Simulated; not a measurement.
System: a slab of MoSe₂, 6 atoms in the cell.

```cif
data_structure
_symmetry_space_group_name_H-M 'P 1'
_symmetry_Int_Tables_number 1
_cell_length_a 3.3211
_cell_length_b 3.3211
_cell_length_c 22.8938
_cell_angle_alpha 90.000
_cell_angle_beta 90.000
_cell_angle_gamma 120.000
_cell_volume 218.68
loop_
_atom_site_label
_atom_site_type_symbol
_atom_site_fract_x
_atom_site_fract_y
_atom_site_fract_z
_atom_site_occupancy
Mo1 Mo 0.33333 0.66667 0.85196 1
Mo2 Mo 0.66667 0.33333 0.14804 1
Se1 Se 0.66667 0.33333 0.77976 1
Se2 Se 0.33333 0.66667 0.07576 1
Se3 Se 0.66667 0.33333 0.92424 1
Se4 Se 0.33333 0.66667 0.22024 1
```

Level of theory: PBEsol, built-in PAW, no spin polarisation, no spin-orbit coupling, 9×9×2 k mesh, 420 eV cutoff.

What will the band structure look like? The path is Γ–M–K–Γ.

The material is gapped. The gap along this path is 1.28 eV and indirect, from the valence-band top at Γ to the conduction-band bottom at K; the smallest direct gap is 1.40 eV, at K. The top valence level at Γ is a single band, not degenerate (spin aside). The top valence band spans 1.1 eV and the lowest conduction band 1.4 eV. The direct gaps are 2.69 eV at Γ, 1.40 eV at K and 2.53 eV at M.

Spin-orbit coupling is left out, which matters for Mo and Se. The PAW data sets were made with another functional. The spacing between the layers, which shifts such gaps, was taken as given. LDA, GGA and most meta-GGA functionals understate gaps.

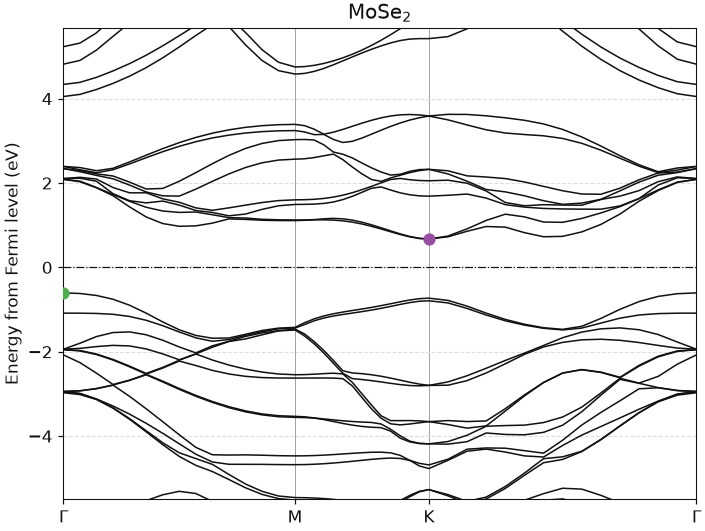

Band structure. Energies are counted from the Fermi level.

Run time: a run of the PBEsol band structure behind this (6 atoms in its input) needed 39 s of wall time on one thread of Intel Xeon at 2.3 GHz, with a peak memory of 1.1 GiB. The command was `dft run input.yaml --threads 1 --pin off --max-ram 3584MiB --backend cpu --events-out ev --progress --plain --runs-dir out`. The host was shared, so the time is rough. The program was a development build.
